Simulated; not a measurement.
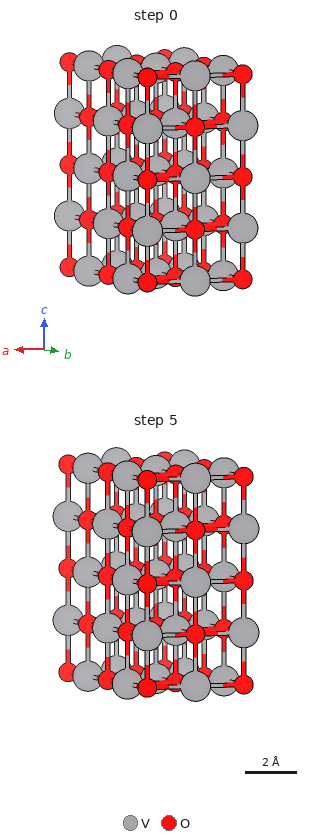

The structure of crystalline VO (set up in Fm-3m) (coarse preliminary run) before (top) and after (bottom) a relaxation, at one scale.

Style: ball-and-stick. Shown: the conventional cell (4 times the calculation's cell), repeated 1 × 2 × 2 with one cell outlined, from a free direction. Lengths and directions refer to the drawn axes.

All numbers below come from DFT PBEsol, scalar-relativistic, plane waves, PAW.

Input file:
```yaml
crystal:
  lattice:
    - [0.0, 2.0355, 2.0355]
    - [2.0355, 0.0, 2.0355]
    - [2.0355, 2.0355, 0.0]
  atoms:
    - { symbol: V, position: [0.5, 0.5, 0.5] }
    - { symbol: O, position: [0.0, 0.0, 0.0] }
basis:
  ecutwfc: 420
kpoints:
  mp_grid: { grid: [8, 8, 8] }
hamiltonian:
  xc: pbesol
scf:
  occupations: { method: gaussian, width: 0.1 }
output:
  forces: true
  stress: true
  eigenvalues: true
relax:
  adjacent_minimum: "off"
  f_tol: 0.05
  max_steps: 80
  cell: { stress_tol: 0.5 }
```

Run as
```bash
dft run input.yaml --threads 4 --pin off --max-ram 11264MiB --backend cpu --events-out ev --progress --plain --runs-dir out
```

### Summarise the run.

No atom moves by more than 0.005 Å relative to the cell. The drawn cell changes as follows: a = b = c 4.071 → 4.126 Å (+1.3 %); the volume changes by +4.1 %. Some distances before and after: V1–V1 2.879 → 2.917 Å, V1–O2 2.035 → 2.063 Å. The space group stays Fm-3m (No. 225). Over 3 accepted moves (5 points after the start) the energy falls by 12.5 meV per atom. All forces vanish by symmetry, so only the cell relaxes. Pressure: 12.04 GPa at the start and 0.03 GPa at the end. At 2 points the geometry stayed and the basis and grid were re-selected for the new cell (energy shift of 2.0 meV per atom at most each time).

Cost: a run of the PBEsol cell relaxation behind this (2 atoms in its input) took 1.4 s of wall time on 4 threads of Arm Neoverse V2, with a peak memory of 0.29 GiB. The host was shared with other jobs. The program was a development build.
